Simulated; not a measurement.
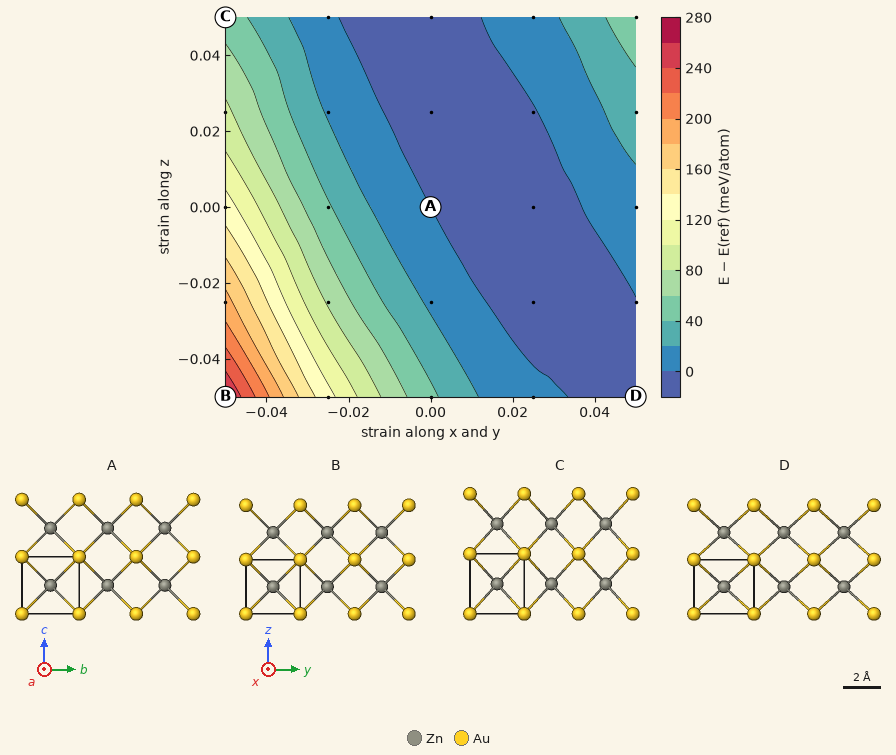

A scan of a crystal of ZnAu (Pm-3m): the cell is strained equally along x and y and separately along z, with the atoms kept at their fractional coordinates. x, y and z are the Cartesian axes of the input. The map is interpolated between the computed points (dots). The lettered frames are marked on it. A ball-and-stick model of the cell of the calculation, repeated 2 × 3 × 2 with one cell outlined, seen along the a axis.

The calculation used DFT PBE, scalar-relativistic, plane waves, PAW. Settings: plane-wave cutoff 420 eV; k-point mesh 16 × 16 × 16; occupations gaussian; smearing width 0.15 eV; no spin polarisation. Energies (free energies at the smearing named) are counted from the cell as listed in its source, which wasn't relaxed.

### Describe the energy landscape.

In pairs of (strain along x and y; strain along z): the lowest computed points lie at (0.000, 0.025), (0.025, 0.000) (−7.4 meV/atom), the highest at (−0.050, −0.050) (261.0 meV/atom). The valley is tilted: raising the in-plane strain is made harder by raising the strain along z (cross term 0.89 of the geometric mean of the two curvatures). Over the ranges scanned the energy rises more along the first axis, the in-plane strain. The pressure runs from −9.4 GPa at (0.050, 0.050) to 37.6 GPa at (−0.050, −0.050). The frames lie at A (0.000, 0.000): 0.0 meV/atom, B (−0.050, −0.050): 261.0 meV/atom, C (−0.050, 0.050): 50.4 meV/atom, D (0.050, −0.050): −3.8 meV/atom.

The computed points:

Rows: strain along x and y; columns: strain along z; values in meV/atom.

```
        −0.050  −0.025  0.000  0.025  0.050
−0.050   261.0   187.4  129.4   84.3   50.4
−0.025   126.7    77.7   42.4   18.3    3.5
 0.000    44.5    16.8    0.0   −7.4   −6.7
 0.025     3.9    −6.5   −7.4   −0.9   11.9
 0.050    −3.8    −0.1   11.9   30.1   53.0
```

Time and hardware: 25 of the runs behind this (PBE single point; inputs of 2 atoms) took 3.7 to 16 s of wall time each (median 11 s), on one thread of Arm Neoverse V2. Launch command: `dft run input.yaml --threads 1 --pin off --max-ram 2560MiB --backend cpu --events-out ev --progress --plain --runs-dir out`. The hosts were shared, so the times are rough. The program was a development build.
